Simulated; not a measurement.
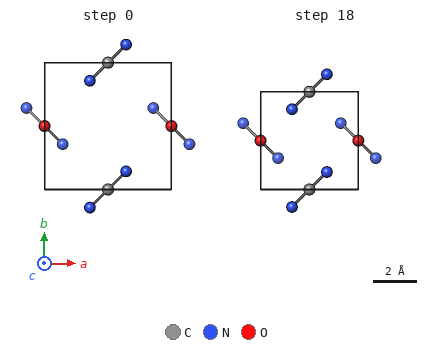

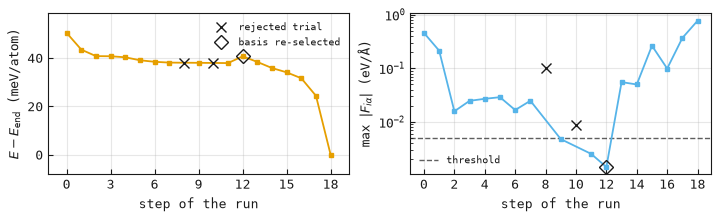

First and last geometry of a relaxation of a crystal of CN2O (set up in P-42_1m), with the history of the run. Style: ball-and-stick. Shown: the cell of the calculation, along the c axis.

These are results of an electronic-structure code, DFT PBE+D3(BJ), scalar-relativistic, plane waves, PAW, not measurements.

Input
```yaml
crystal:
  lattice:
    - [5.935164, 0.0, 0.0]
    - [0.0, 5.935164, 0.0]
    - [0.0, 0.0, 4.778045]
  atoms:
    - { symbol: C, position: [0.0, 0.5, 0.313356] }
    - { symbol: C, position: [0.5, 0.0, 0.686644] }
    - { symbol: "N", position: [0.857356, 0.642644, 0.195438], spin: 0.62 }
    - { symbol: "N", position: [0.642644, 0.142644, 0.804562], spin: 0.62 }
    - { symbol: "N", position: [0.142644, 0.357356, 0.195438], spin: 0.62 }
    - { symbol: "N", position: [0.357356, 0.857356, 0.804562], spin: 0.62 }
    - { symbol: O, position: [0.0, 0.5, 0.588705], spin: -0.26 }
    - { symbol: O, position: [0.5, 0.0, 0.411295], spin: -0.26 }
basis:
  ecutwfc: 420
kpoints:
  mp_grid: { grid: [6, 6, 8] }
hamiltonian:
  xc: pbe
  dispersion: d3bj
scf:
  occupations: { method: gaussian, width: 0.02 }
output:
  forces: true
  stress: true
  eigenvalues: true
  populations: true
  write_density: true
  write_potential: true
  elf: true
  volumetric_format: npy
magnetization:
  spin_polarized: true
relax:
  adjacent_minimum: "off"
  f_tol: 0.005
  max_steps: 80
  cell: { stress_tol: 0.05 }
```

Run as
```bash
dft run input.yaml --threads 2 --pin off --max-ram 5120MiB --backend cpu --events-out ev --progress --plain --runs-dir out
```

### What do the curves and the structures tell?

The run was cut off at its time limit before the relaxation converged, so the last structure is only a point on the way. Over 15 accepted moves (18 points after the start) the energy falls by 50.4 meV per atom. Largest force component: 0.46 eV/Å at the start, 0.77 eV/Å at the end. Pressure: −0.98 GPa at the start and 0.16 GPa at the end. The line search rejected the trial steps at points 8, 10 of the run, counted from 0. At 1 point the geometry stayed and the basis and grid were re-selected for the new cell (energy shift of 2.8 meV per atom at most each time). The largest moves relative to the cell, 0.24 Å, are those of N3, N4, N5 and N6. N4 goes roughly along [1 1 0]. Largest moves by element: N 0.24 Å, O 0.19 Å, C 0.03 Å. The drawn cell changes as follows: a = b 5.935 → 4.574 Å (−22.9 %), c 4.778 → 5.265 Å (+10.2 %); the volume changes by −34.6 %. Near-neighbour distances that change, for instance: C1–O7 1.316 → 1.295 Å, C1–N3 1.323 → 1.315 Å. Bond angles that change, for instance: N3–C1–N5 129.6° → 123.1°, N3–C1–O7 115.2° → 118.5°. The space group stays P-42_1m (No. 113). The program noted that the starting moments weren't kept.
